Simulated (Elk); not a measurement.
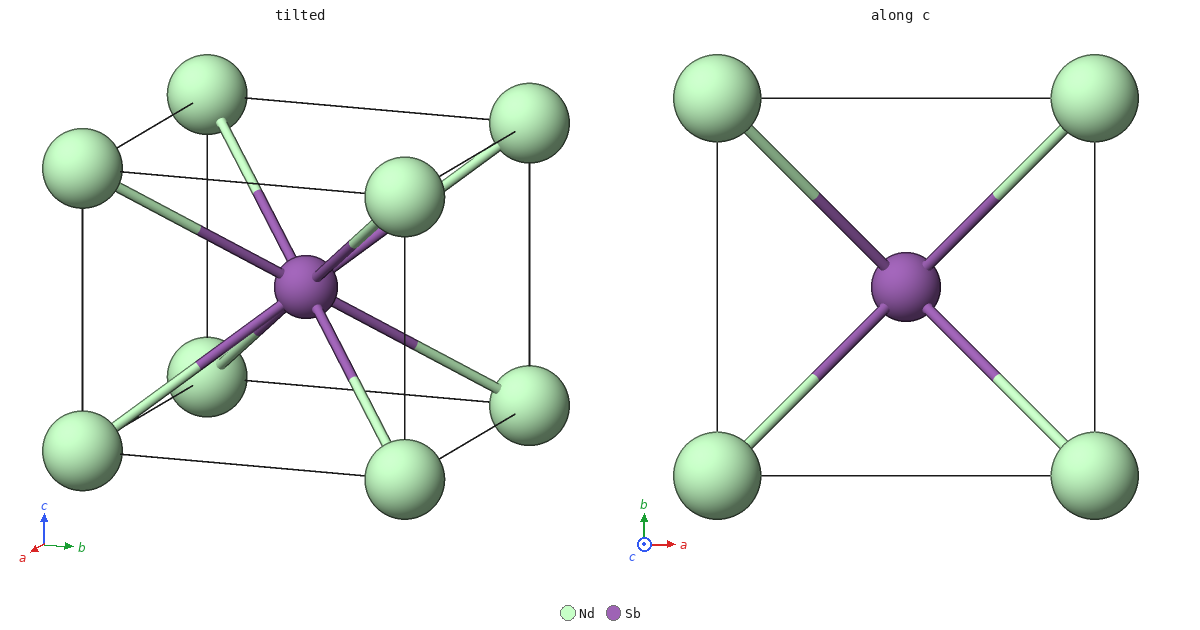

The figure gives a ball-and-stick picture of the atoms, viewed slightly off an axis and along the c axis. The wireframe shows the conventional unit cell.

The box has a = 4.11 Å, b = 4.11 Å, c = 3.45 Å, α = 90.00°, β = 90.00°, γ = 90.00°.

The bonds drawn are Nd–Sb up to 4.26 Å (cut-off distances).

> What is the formula unit?

NdSb. The cell holds 1 Nd, 1 Sb, counting shared atoms by their share.

> Give the space group.

P4/mmm (No. 123), with Nd on 1a and Sb on 1d.

> What does the coordination shell of Sb look like?

Eight Nd in a distorted cubic arrangement at about 3.4 Å.

> Describe the bonded network.

The bonds build a three-dimensional framework.

The initial geometry was a structure listed in the Materials Project. Earlier steps of the study may have refined or changed the cell and positions. It went into a calculation with Elk.

Run time: the Elk run behind this (2 atoms in its input) took 9.8 min of wall time on one thread of Intel Xeon Platinum 8375C (Ice Lake). Command: `OMP_NUM_THREADS=1 elk`. The host was shared with other jobs.
